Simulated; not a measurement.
## Run report: SrHg, band-structure calculation

SrHg (2 atoms in the cell), computed with DFT, LDA, PAW with the program's default frozen-core files, scalar-relativistic, no spin polarisation.

The structure derives from a Materials Project entry. It belongs to a series of runs on one base structure; here: functional lda, PAW files. Figures and captions count atoms from 1; the log counts them from 0 in places.

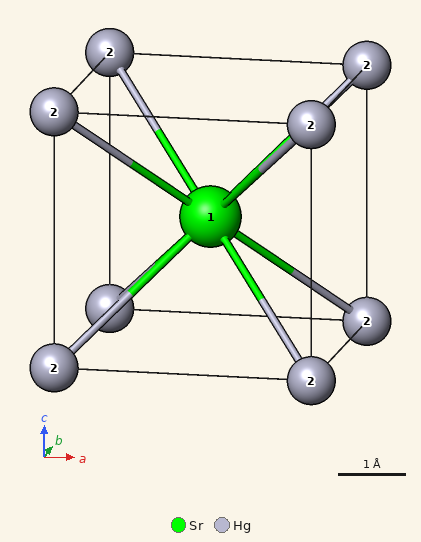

**Figure 1.** The input geometry (ball-and-stick view of the cell of the calculation, seen slightly off an axis; atoms are numbered from 1 in the order of the input). Near neighbours in the crystal (not all of them lie inside the picture): Sr has 8 Hg at 3.43 Å; Hg has 8 Sr at 3.43 Å.

### Results in brief

```tsv
quantity	value
outcome	converged
space group (tolerance 0.01 Å)	Pm-3m (221)
electrons treated	30
free energy	−16967.9647 eV
Fermi energy	10.143 eV
pressure	−2.81 GPa
field gradient V_zz (10²¹ V/m²)	zero at all sites
electronic character	metal
largest force (length of the vector)	under 0.001 eV/Å
hardware	1 thread of an Arm (aarch64) CPU, shared host
wall time	6.1 s
peak memory	0.44 GiB
```

Warnings of the run: the field gradients leave out spin–orbit coupling. Spin–orbit coupling is left out, which matters for Hg.

### Input file
```yaml
crystal:
  lattice:
    - [3.96299693, 0.0, 0.0]
    - [0.0, 3.96299693, 0.0]
    - [0.0, 0.0, 3.96299693]
  atoms:
    - { symbol: Sr, position: [0.5, 0.5, 0.5] }
    - { symbol: Hg, position: [0.0, 0.0, 0.0] }
kpoints:
  mp_grid: { grid: [9, 9, 9] }
  band_path:
    path:
      - [0.0, 0.0, 0.0]
      - [0.0, 0.5, 0.0]
      - [0.5, 0.5, 0.0]
      - [0.0, 0.0, 0.0]
      - [0.5, 0.5, 0.5]
      - [0.0, 0.5, 0.0]
      - [0.5, 0.5, 0.5]
      - [0.5, 0.5, 0.0]
    npoints: 5
scf:
  occupations: { method: fermi_dirac, width: 0.05 }
hamiltonian:
  xc: lda
  pseudopotentials: { kind: paw }
output:
  forces: true
  stress: true
  eigenvalues: true
  efg: { contact_densities: true }
  write_density: true
  write_potential: true
  elf: true
  volumetric_format: npy
```

Launched with:
```bash
dft run input.yaml --threads 1 --pin off --max-ram 2048MiB --backend cpu --events-out ev --progress --plain --runs-dir out
```

### Log
```
Sr, Hg: output.efg is read without spin–orbit coupling, which moves field gradients at and beside such atoms by some per cent and up to a factor of two; PAW files take it under magnetization.noncollinear and magnetization.spin_orbit
Engine: dft, aarch64-unknown-linux-gnu
Pseudopotentials: kind: paw
Pseudopotential: Sr, paw, valence charge 10, recommended cutoff 420 eV (normal), Sr.paw
Pseudopotential: Hg, paw, valence charge 20, recommended cutoff 420 eV (normal), Hg.paw
Functional definition: SPW92
  exchange = slater_x
  correlation = pw_c
Crystal: 2 atoms, lattice volume = 62.240 Å³
Basis set: ecut = 420 eV, 1213 PW (Γ)
Bands: 19, of which v1, the nominal top of the filled ones, is band 15 counted from 1 (14 counted from 0)
Symmetry: 48 space group operations
Space group: Pm-3m (ITA 221), of the structure as read, at distance tolerance 4.0e-5 Å
k-points: 35 of 729
Non-local potential: Sr, projectors of the file, l = 0: 3, l = 1: 2, l = 2: 2
Non-local potential: Hg, projectors of the file, l = 0: 3, l = 1: 2, l = 2: 2, l = 3: 1
PAW form: soft (Blöchl's): semilocal exchange-correlation on the pseudo side does not see the compensation charge
PAW frozen core: Sr, regenerated for the run's functional, and the local potential with it (the file was generated under x = pbe(κ = 0.804, μ = 0.2195149727645171), c = pbe(β = 0.06672455060314922))
PAW frozen core: Hg, regenerated for the run's functional, and the local potential with it (the file was generated under x = pbe(κ = 0.804, μ = 0.2195149727645171), c = pbe(β = 0.06672455060314922))
PAW one-centre angular grid: Sr, 110 points (default); XC on 64 Gauss nodes
PAW one-centre angular grid: Hg, 590 points (default); XC on 64 Gauss nodes
Initial density: superposition of atomic densities (neutral atoms: chi_scale 0, normalization atom), corrected by the library's trained network
Initial wavefunctions: pseudopotential atomic-orbital guess
Functional: x = slater, c = lda
SCF iter   1: F=—  HF=-16967.963493 eV  |F-HF|=—  |Δ(HF+E_count)|=         —  Δρ=3.86e-3  dr2=3.79e-3  ethr=1.77e-3  ⟨swp⟩=6.6  Hψ=3545  notcnv=0
preconditioner: auto → Kerker (q_TF=auto, 2.416 Å⁻¹)  [metal: Δε(μ)=0.112 eV  Ē_g=11.947 eV  σ=0.050 eV  W_gap=0.46  n_scr=18 (ndim 8)  ℏωp=21.0 eV  f_vac=0.000  D(μ)=0.96/eV (n_scr^D=6)]
SCF iter   2: F=—  HF=-16967.965115 eV  |F-HF|=—  |Δ(HF+E_count)|=   1.62e-3  Δρ=2.12e-3  dr2=1.19e-3  ethr=1.26e-5  ⟨swp⟩=2.6  Hψ=1417  notcnv=0
SCF iter   3: F=—  HF=-16967.964769 eV  |F-HF|=—  |Δ(HF+E_count)|=   3.46e-4  Δρ=3.33e-4  dr2=1.47e-4  ethr=3.95e-6  ⟨swp⟩=2.0  Hψ=905  notcnv=0  defer=1
SCF iter   4: F=—  HF=-16967.964743 eV  |F-HF|=—  |Δ(HF+E_count)|=   2.67e-5  Δρ=1.61e-4  dr2=5.10e-5  ethr=4.91e-7  ⟨swp⟩=2.2  Hψ=1079  notcnv=0
SCF iter   5: F=—  HF=-16967.964720 eV  |F-HF|=—  |Δ(HF+E_count)|=   2.27e-5  Δρ=1.17e-4  dr2=2.00e-5  ethr=1.70e-7  ⟨swp⟩=1.7  Hψ=710  notcnv=0
SCF iter   6: F=—  HF=-16967.964713 eV  |F-HF|=—  |Δ(HF+E_count)|=   7.11e-6  Δρ=2.13e-5  dr2=6.94e-7  ethr=6.66e-8  ⟨swp⟩=2.1  Hψ=912  notcnv=0
SCF iter   7: F=-16967.964713 eV  HF=-16967.964713 eV  |F-HF|=4.43e-8  |Δ(HF+E_count)|=   2.00e-7  Δρ=7.26e-6  dr2=5.54e-8  ethr=3.33e-10  ⟨swp⟩=9.0  Hψ=5225  notcnv=0
SCF 1 converged in 7 iterations: F = -16967.964713 eV  dr2 = 5.54e-8
  greatest PAW one-centre occupation: 1.000 electrons in one spin orbital (limit 2), on the Hg atom at site 1 (counted from 0), in its partial waves of l = 0
NSCF: frozen V_eff on 36 k-points
SCF converged after 7 iterations
Free energy (F): -16967.964713 eV
Harris-Foulkes:  -16967.964713 eV  (|F-HF|=4.43e-8)
Internal energy: -16967.956071 eV  (E = F + TS)
E sigma→0 (E₀):  -16967.960392 eV
Entropy (-TS):   -0.008642 eV (-4.321 meV/atom)
Fermi energy:    10.142939 eV
--- Per-component energies (eV) ---
  E_band       = -568.654113
  E_kinetic    = 848.905045
  E_local      = -3812.756277  (includes V_loc(G=0)·N_el)
  E_nonlocal   = 284.959114
  E_hartree    = 1512.386416
  E_xc         = -390.498202
  E_vxc        = -423.740059  (∫ρ·V_xc dr)
  E_paw        = -12251.705179  (= ΣΔE_a)
  E_vpaw       = -490.782222  (= ΣTr[D̂ρ^β])
  E_aug_tail   = 0.000850  (compensation charges beyond the density's cutoff)
  E_ewald      = -3160.118065
  E_core_change = 0.870228  (= ΣΔE_core)
  E_smearing   = -0.008642  (= −TS)
  E_closure    = -0.000000  (closes the sum)
  Σ components = -16967.964713   (vs F -16967.964713, Δ=0.00e0)
--- Forces (eV/Å), atoms counted from 1 ---
  atom   1  Sr     0.00000000    -0.00000000     0.00000000
  atom   2  Hg     0.00000000    -0.00000000     0.00000000
  max |Σ_I F_I| component: 9.80e-30 eV/Å
--- Stress (GPa, compression-positive) ---
       -2.805189      -0.000000       0.000000
       -0.000000      -2.805189       0.000000
        0.000000       0.000000      -2.805189
  P = ⅓ Tr σ = -2.8052 GPa (-28.052 kbar)
--- PAW observables at the nuclei: V_zz in 10²¹ V/m², potentials from the cell's mean, atoms counted from 1 ---
  atom   1  Sr V_zz =    -0.000000   η = 0.0000   by run symmetry: forbidden
            electrostatic potential = -5511.122230 V   contact ρ = 399278.623757 e/Å³
  atom   2  Hg V_zz =    -0.000000   η = 0.0000   by run symmetry: forbidden
            electrostatic potential = -16789.845446 V   contact ρ = 14075754.736857 e/Å³
--- Band table (eV; the first three rows and the last of 35) ---
  k-point 0: bands = ["-105.2791", "-53.5440", "-53.5440", "-53.5440", "-25.5634", "-7.5157", "-7.5157", "-7.5157", "2.8284", "2.8284", "3.1572", "3.1572", "3.1572", "3.3007", "11.7078", "11.7078", "14.1900", "14.1900", "14.1900"]
  k-point 1: bands = ["-105.2791", "-53.5441", "-53.5440", "-53.5440", "-25.5617", "-7.5481", "-7.5136", "-7.5136", "2.8362", "2.8654", "3.1496", "3.1496", "3.1604", "3.4488", "11.4343", "11.7144", "13.6861", "13.7500", "13.7500"]
  k-point 2: bands = ["-105.2790", "-53.5443", "-53.5439", "-53.5439", "-25.5575", "-7.6288", "-7.5083", "-7.5083", "2.8560", "2.9515", "3.1306", "3.1306", "3.1686", "3.8862", "10.3355", "11.7317", "13.1042", "13.1042", "13.8262"]
  k-point 34: bands = ["-105.2790", "-53.5446", "-53.5446", "-53.5446", "-25.5238", "-7.7004", "-7.7004", "-7.7004", "2.9763", "2.9926", "2.9926", "3.3810", "3.3810", "7.1669", "9.3399", "9.3399", "9.8037", "14.8796", "15.0224"]
```

### File rho_z.tsv
```
# z_ang	rho[e/angstrom^3]
# format = dft-planar-average/11
# lattice	3.962996930	0.000000000	0.000000000
# lattice	0.000000000	3.962996930	0.000000000
# lattice	0.000000000	0.000000000	3.962996930
# sites	2
# site	38	1.981498465	1.981498465	1.981498465
# site	80	0.000000000	0.000000000	0.000000000
0.000000	1.199895e0
0.146778	1.126990e0
0.293555	9.375288e-1
0.440333	6.968810e-1
0.587111	4.702702e-1
0.733888	3.018321e-1
0.880666	2.093997e-1
1.027444	1.818457e-1
1.174221	1.983345e-1
1.320999	2.490960e-1
1.467777	3.178410e-1
1.614554	3.789608e-1
1.761332	4.136546e-1
1.908110	4.244636e-1
2.054887	4.244636e-1
2.201665	4.136546e-1
2.348443	3.789608e-1
2.495220	3.178410e-1
2.641998	2.490960e-1
2.788776	1.983345e-1
2.935553	1.818457e-1
3.082331	2.093997e-1
3.229109	3.018321e-1
3.375886	4.702702e-1
3.522664	6.968810e-1
3.669442	9.375288e-1
3.816219	1.126990e0
```

### File v_z.tsv
```
# z_ang	v_es[eV]	v_tot[eV]
# format = dft-planar-average/11
# xc	lda
# density_cutoff_ev	1680
# datasets	Sr=:simpson_from_first_knot:soft:shift=-1598758	Hg=:simpson_from_first_knot:soft:shift=-2330627
# lattice	3.962996930	0.000000000	0.000000000
# lattice	0.000000000	3.962996930	0.000000000
# lattice	0.000000000	0.000000000	3.962996930
# sites	2
# site	38	1.981498465	1.981498465	1.981498465
# site	80	0.000000000	0.000000000	0.000000000
0.000000	3.605836e0	-7.506931e0
0.146778	3.757205e0	-7.255483e0
0.293555	4.229753e0	-6.498170e0
0.440333	5.050914e0	-5.256010e0
0.587111	6.189911e0	-3.640598e0
0.733888	7.436288e0	-1.954445e0
0.880666	8.358565e0	-7.115207e-1
1.027444	8.549227e0	-3.755230e-1
1.174221	7.834876e0	-1.129690e0
1.320999	6.139024e0	-3.009745e0
1.467777	3.528918e0	-5.890492e0
1.614554	5.068262e-1	-9.213746e0
1.761332	-2.134189e0	-1.212086e1
1.908110	-3.662633e0	-1.380747e1
2.054887	-3.662633e0	-1.380747e1
2.201665	-2.134189e0	-1.212086e1
2.348443	5.068262e-1	-9.213746e0
2.495220	3.528918e0	-5.890492e0
2.641998	6.139024e0	-3.009745e0
2.788776	7.834876e0	-1.129690e0
2.935553	8.549227e0	-3.755230e-1
3.082331	8.358565e0	-7.115207e-1
3.229109	7.436288e0	-1.954445e0
3.375886	6.189911e0	-3.640598e0
3.522664	5.050914e0	-5.256010e0
3.669442	4.229753e0	-6.498170e0
3.816219	3.757205e0	-7.255483e0
```

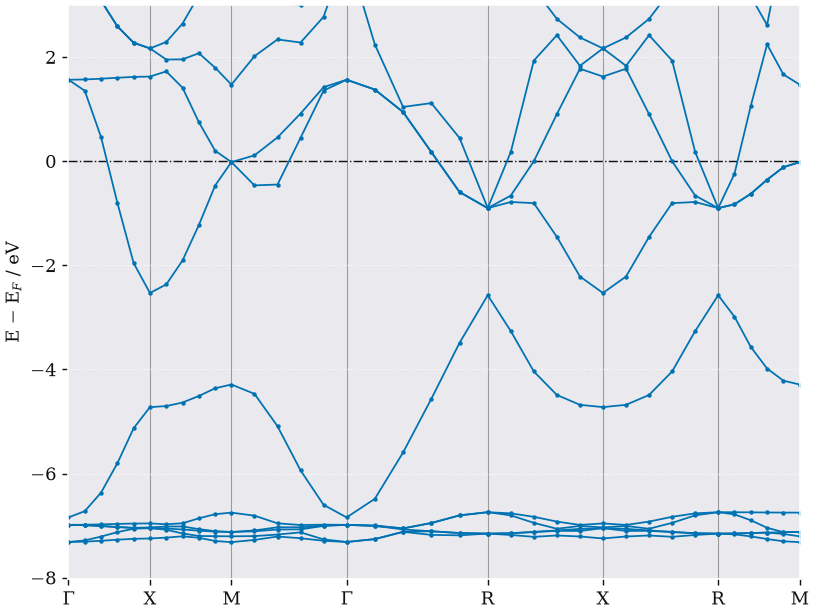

**Figure 2.** Band structure along Γ–X–M–Γ–R–X–R–M, with energies from the Fermi level. Bands cross the Fermi level: a metal at this level of theory.

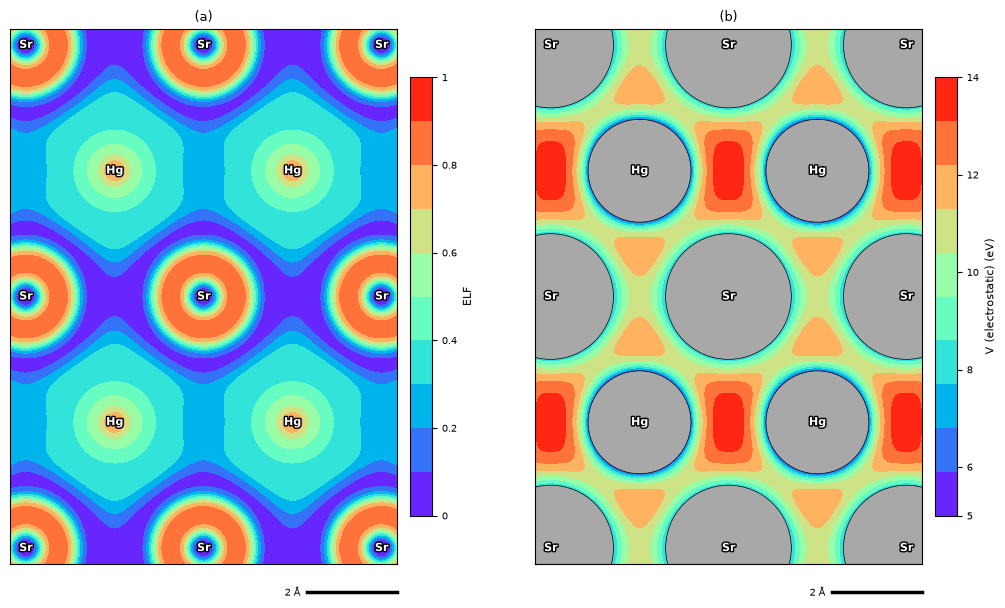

**Figure 3.** (a) electron localisation function; (b) electrostatic potential (local pseudopotential plus Hartree) felt by an electron on the (011) plane of the conventional cell. Grey discs, where drawn, cover atomic cores. The section cuts through Sr and Hg sites. Sr–Hg (3.43 Å): the ELF is about 0.15 at the midpoint (no localised pair between them). The strong features right at Sr and Hg lie inside the PAW spheres (semicore, d or f shells) and say nothing about bonding. Outside the cores the potential energy rises away from the atoms and is highest about 2.0 Å from the nearest atoms; outside the discs it spans about 8 eV, and its zero is arbitrary. The fields are those of the smooth PAW valence density.

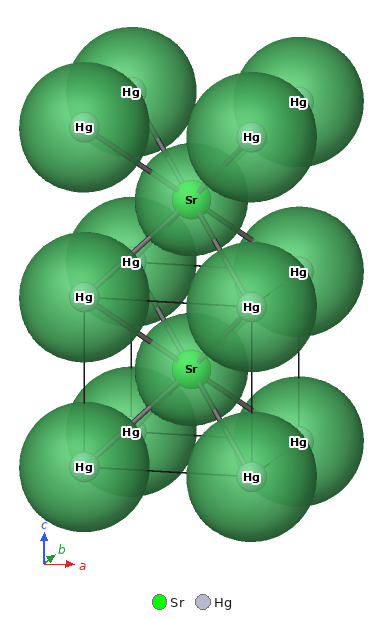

**Figure 4.** Isosurface of the valence charge density (pseudo) at 0.15 e/Å³ (green), seen slightly off an axis. Sticks mark near contacts. The outline is the cell set on symmetry axes. At this value the density breaks into separate islands; it holds about 90 % of the electrons treated as valence (semicore included). It is pinched off along the Sr–Hg (3.43 Å) contacts. On the grid the lowest density along these lines, outside the cores, is 0.1 e/Å³ (Sr–Hg, 3.43 Å).
